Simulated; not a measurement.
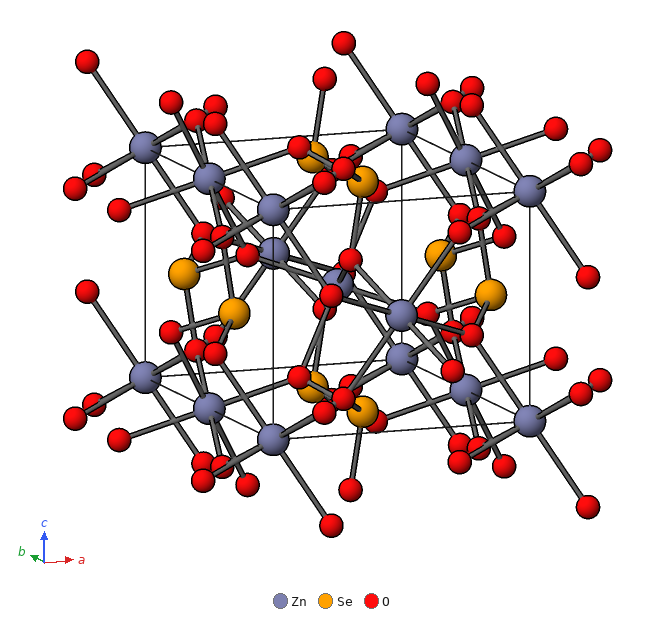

A ball-and-stick rendering, viewed slightly off an axis. Thin lines show the conventional unit cell, with boundary atoms drawn in all their periodic places. Bonded neighbours in the next cells are drawn too.

ZnSeO3, space group Pnma (No. 62), a = 5.929 Å, b = 7.660 Å, c = 5.046 Å, α = 90.00°, β = 90.00°, γ = 90.00°. Starting structure: a structure listed in the Materials Project. Earlier steps of the study may have refined or changed the cell and positions. It was the input of a calculation with the program.

This one geometry was computed with an electronic-structure code (DFT, plane waves, PAW) at five levels of theory: HSE06, PBE with spin-orbit coupling, PBE, PBE0 and r2SCAN. It was relaxed beforehand with r2SCAN.

### Which level gives the highest pressure at this volume, and what does that say about its equilibrium volume?

Highest: PBE with spin-orbit coupling (6.8 GPa) and PBE (6.8 GPa), which points to the largest equilibrium volume. Lowest, with the smallest volume: HSE06 (-0.7 GPa) and PBE0 (-0.9 GPa). Levels within 0.5 GPa of each other can't be told apart.

### How does the band gap change with the level of theory?

PBE with spin-orbit coupling: a gap of 3.67 eV, indirect; PBE: a gap of 3.68 eV, indirect; r2SCAN: a gap of 4.19 eV, indirect; HSE06: a gap of 5.17 eV, indirect; PBE0: a gap of 5.91 eV, indirect.

### Collect the results in a table.

| level | cutoff (eV) | k-mesh of the run's cell | gap (eV) | pressure (GPa) |
| --- | --- | --- | --- | --- |
| HSE06 | 420 | 4×2×4 | 5.17 | -0.7 |
| PBE with spin-orbit coupling | 420 | 4×4×6 | 3.67 | 6.8 |
| PBE | 420 | 4×4×6 | 3.68 | 6.8 |
| PBE0 | 420 | 4×2×4 | 5.91 | -0.9 |
| r2SCAN | 500 | 4×4×6 | 4.19 | 0.0 |

Gaps are taken on the k-mesh, the band path or extra points of each run.

Time and hardware: 5 timed runs behind this (inputs of 20 atoms) took 14 s to 3.1 min of wall time each (median 22 s), on one NVIDIA H100 GPU, with 2 threads of AMD EPYC 7R13 (Zen 3). For example: r2SCAN single point, 14 s; PBE band structure, 20 s; PBE0 single point, 2.7 min; HSE06 single point, 3.1 min. The times give a sense of scale, and aren't a controlled comparison. The hosts were shared, and the program was a development build.
